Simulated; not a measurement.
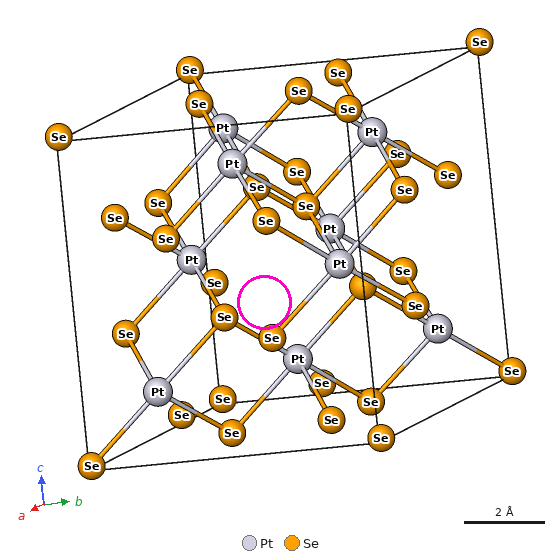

Shown here is a ball-and-stick view of the crystal, taken slightly off an axis. The edges of the supercell are marked. The host is PtSe2, in a cell of 27 sites, and the cell is neutral. A ring marks the defect's site.

**Identify the point defect.**

A selenium vacancy. Around the empty site lie three Pt at about 2.5 Å.

The atoms were relaxed in the host's cell with DFT PBE, scalar-relativistic, plane waves, PAW.

Cost: the PBE relaxation behind this (26 atoms in its input) took 3.8 min of wall time on 4 threads of AMD EPYC 7R43 (Zen 3), with a peak memory of 3.4 GiB. The machine was shared with other jobs. The program was a development build.
